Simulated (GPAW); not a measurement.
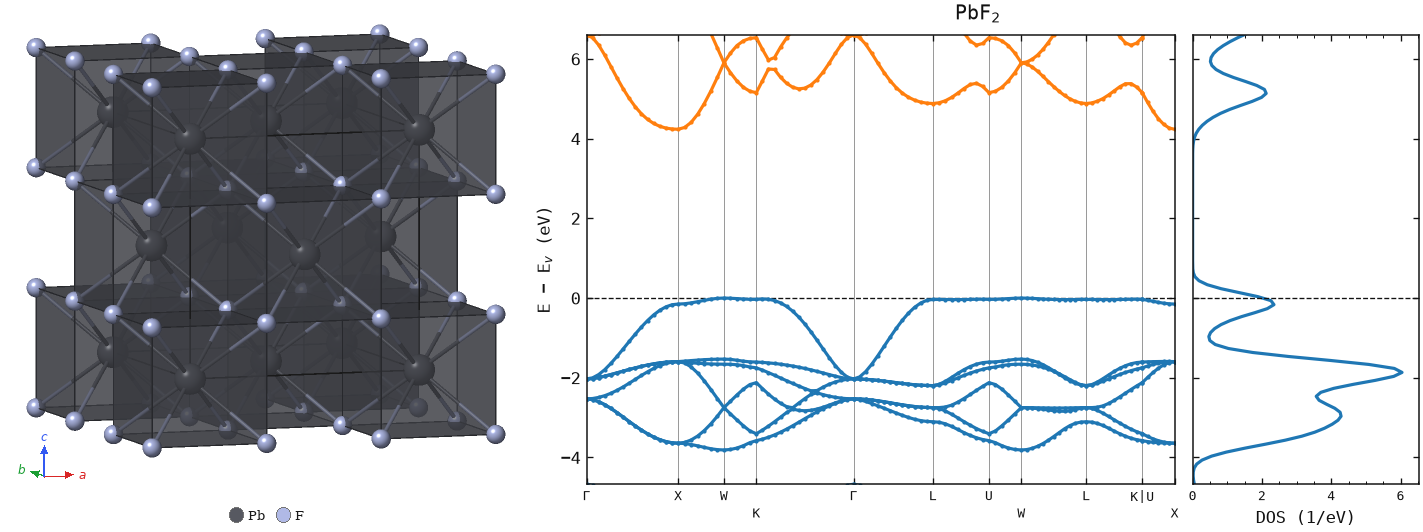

Band structure and density of states, beside the structure. Energies are counted from the top of the valence band. The DOS curve is built from the levels of the k mesh with Gaussians 0.55 eV wide, which also blur the band edges; ripples of that width can come from the mesh.

The material is fluorite-type PbF$_{2}$, space group Fm-3m (No. 225), 3 atoms in the primitive cell; cubic a = 5.927 Å.

Level of theory: PBEsol, PAW data sets generated in the run's folder for this functional, no spin polarisation, no spin-orbit coupling, 8×8×8 k mesh, 800 eV cutoff; code GPAW 26.7.0.

### Is there a gap? Give its size, its kind and where the band edges lie.

The material is gapped. The gap along this path is 4.23 eV and indirect, from the valence-band top at W to the conduction-band bottom at X; the smallest direct gap is 4.39 eV, at X. At K the top valence band lies only 0.03 eV lower.

### How many bands meet at the valence-band top?

The top valence level at W is a single band, not degenerate (spin aside).

### What are the direct gaps at L, X and K?

The direct gaps are 4.92 eV at L, 4.39 eV at X and 5.19 eV at K.

Spin-orbit coupling is left out, which matters for Pb.

The PBEsol band structure behind this (3 atoms in its input) took 2.1 min (wall time) on one thread of Arm Neoverse V2. The host was shared, so the time is rough.
